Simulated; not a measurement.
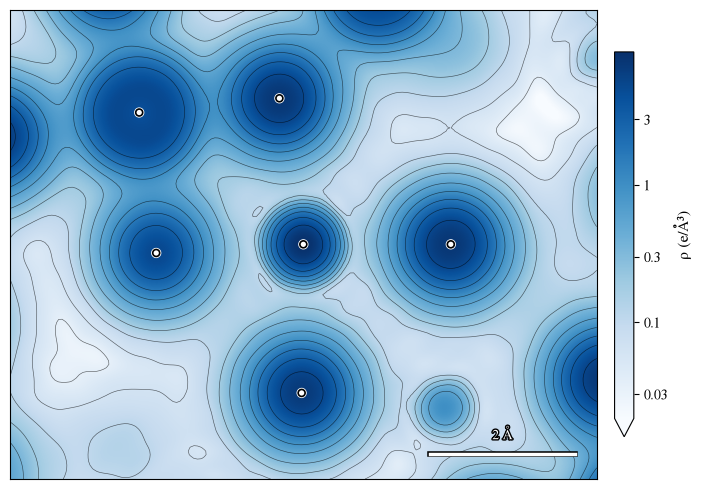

A point defect in LiNbO3, in a 40-site supercell (relaxed): valence pseudo-density, on a plane through the defect site (centre) and two of its neighbours; periodic copies of the defect may show near the edges. Circles mark nuclei.

Host space group R-3c; k mesh 3×3×3, Gaussian smearing of 0.05 eV; spin-polarised. The whole host distorts in the relaxation (its database cell isn't a minimum at this level), so more than the defect changes. Periodic copies of the defect are only 7.4 Å apart, so its states may overlap. The defect started at one place with small seeded moments; other sites and spin states weren't tried.

The calculation used DFT PBE, scalar-relativistic, plane waves, PAW.

Which defect is it: a lithium vacancy, a niobium vacancy or interstitial Li?

Interstitial Li: the cell holds an extra atom off the host sites. Counted by group (filled d shells left out), the cell holds 1 valence electron more than the perfect one, and no moment. The electron count is odd, yet no moment remains: both spins share partly filled bands (by smearing, or filled at some k-points only), which isn't shown to be the ground state.

Run times: 4.7 min (neutral defect) and 7.5 s (perfect supercell), on 4 threads of Intel(R) Xeon(R) Platinum 8259CL CPU @ 2.50GHz (Skylake/Cascade Lake) (shared host).
